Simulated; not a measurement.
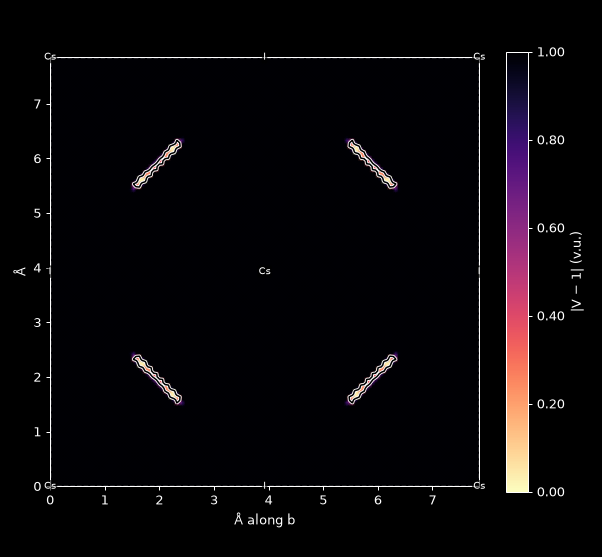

Bond-valence mismatch |V − 1| for Ag+ in CsI in space group Fm-3m on the section x = 0.000 (parallel to b and c; the dashed line is one cell); the black line is the 0.5 v.u. contour, and values above the scale's top are cut off.

At each point the valence sum V of an Ag+ ion is computed from the anions within 5 Å (s = exp((R0 − d)/b), R0 fitted to published crystal structures with b = 0.37 Å; R0: Ag+–I 2.343 Å). Points too close to the other cations are excluded (2.7 Å from Cs). Ag+ is a guest here, not part of the formula. This is an empirical screen for pathways, not an energy calculation.

Source of the atomic positions: coordinates from a relaxation with DFT PBE, scalar-relativistic, plane waves, PAW.

```cif
data_structure
_symmetry_space_group_name_H-M 'Fm-3m'
_symmetry_Int_Tables_number 225
_cell_length_a 7.8547
_cell_length_b 7.8547
_cell_length_c 7.8547
_cell_angle_alpha 90.000
_cell_angle_beta 90.000
_cell_angle_gamma 90.000
_cell_volume 484.60
loop_
_atom_site_label
_atom_site_type_symbol
_atom_site_symmetry_multiplicity
_atom_site_Wyckoff_symbol
_atom_site_fract_x
_atom_site_fract_y
_atom_site_fract_z
_atom_site_occupancy
Cs1 Cs 4 a 0.00000 0.00000 0.00000 1
I1 I 4 b 0.50000 0.00000 0.00000 1
```

In the whole crystal, how are the regions below 0.5 v.u. connected?

The regions form a three-dimensional network.

At which mismatch do paths open?

From a mismatch of about 0.35 v.u. the regions form a three-dimensional network. These are grid estimates, good to about 0.1 v.u.

A run of the PBE cell relaxation behind this (2 atoms in its input) took 2.7 s (wall time) on 2 threads of Intel Xeon 6975P-C (Granite Rapids), with a peak memory of 0.48 GiB. Command: `dft run input.yaml --threads 2 --pin off --max-ram 5120MiB --backend cpu --events-out ev --progress --plain --runs-dir out`. The host was shared, so the time is rough. The program was a development build.
